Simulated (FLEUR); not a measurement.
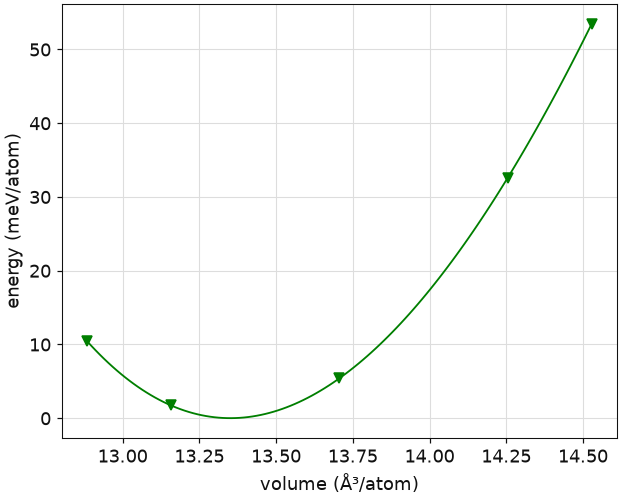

The figure shows the energy against volume for Al₂Ru, space group I4/mmm (No. 139).

Cell as given: a = 4.764 Å, b = 4.764 Å, c = 4.764 Å, α = 141.76°, β = 141.76°, γ = 55.19°; 3 atoms.

Computed with FLEUR MaX-R8.1 (later development tree): all-electron LAPW DFT, no spin polarisation; energies at scaled volumes of the given cell, shape and fractions fixed, counted from the fit's minimum, third-order Birch-Murnaghan fit. Level: LDA.

- k mesh: 12×12×12
- occupations: Fermi–Dirac
- smearing width: 0.05 eV
- potentials: all electron
- program settings: basis FLAPW, kmax 5.21 1/bohr

The numbers behind the figure:

| volume (Å³/atom) | energy (meV/atom) |
| --- | --- |
| 12.88 | 10.45 |
| 13.16 | 1.72 |
| 13.71 | 5.40 |
| 14.25 | 32.59 |
| 14.53 | 53.50 |

Limits of the calculation: the atomic fractions, and in a volume scan the shape, are frozen while scaling, which makes layered, chain and framework solids too stiff.
